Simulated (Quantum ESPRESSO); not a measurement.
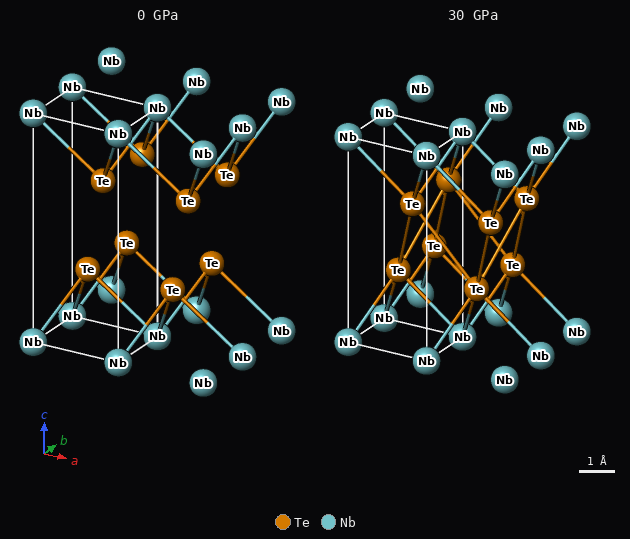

A crystal of NbTe2 (set up in P-3m1), relaxed (cell and atoms) at several target pressures. The picture shows the first and the last member. A ball-and-stick model of the cell of the calculation, repeated 2 × 2 × 1 with one cell outlined, seen slightly off an axis.

Computed with Quantum ESPRESSO 7.5: PBEsol, GBRV 1.5 PBEsol. (plane-wave cutoff 707.5 eV; k-point mesh 8 × 8 × 4; occupations fermi-dirac; smearing width 0.05 eV; no spin polarisation)

```tsv
pressure (GPa)	volume (Å³/atom)	a (Å)	c (Å)
0	25.634	3.637	6.712
2	24.509	3.612	6.507
5	23.454	3.573	6.365
10	22.251	3.514	6.242
20	?	?	?
30	19.477	3.347	6.024
```

### One row is withheld. What does the calculation give there?

Murnaghan's form V = V₀(1 + B′P/B₀)^(−1/B′), with V₀ = 25.634 Å³ from the row at zero pressure, fits the other rows with B₀ = 42.9 GPa and B′ = 6.05 (largest miss 0.094 Å³). At 20 GPa it gives 25.634 × (1 + 6.05 × 20/42.9)^(−1/6.05) = 20.540 Å³ per atom. The calculation gives 20.624 Å³/atom (a = 3.421 Å, c = 6.105 Å). The estimate is 0.084 Å³/atom too low. From the first member to the last: Te–Te 3.703 → 3.049 Å, Nb–Te 2.786 → 2.663 Å.

The whole series:

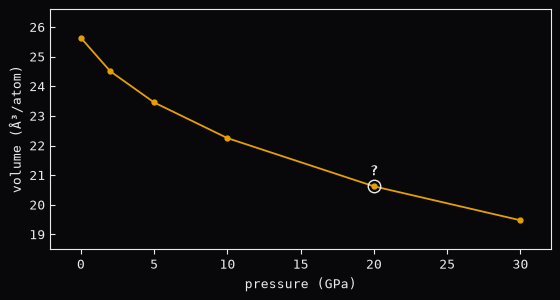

Whether another phase lies lower wasn't checked.

Limits of the set-up: without a dispersion correction the spacing of layers or molecules that only dispersion holds together is unreliable.

Run times: 6 timed runs behind this (PBEsol cell relaxation; inputs of 3 atoms) took 4 to 5 min of wall time each (median 4.3 min), on 2 MPI ranks of Arm Neoverse V2. Launch command: `OMP_NUM_THREADS=1 mpirun -n 2 pw.x -nk 2 -in pw.in > pw.out`. The hosts were shared, so the times are rough.
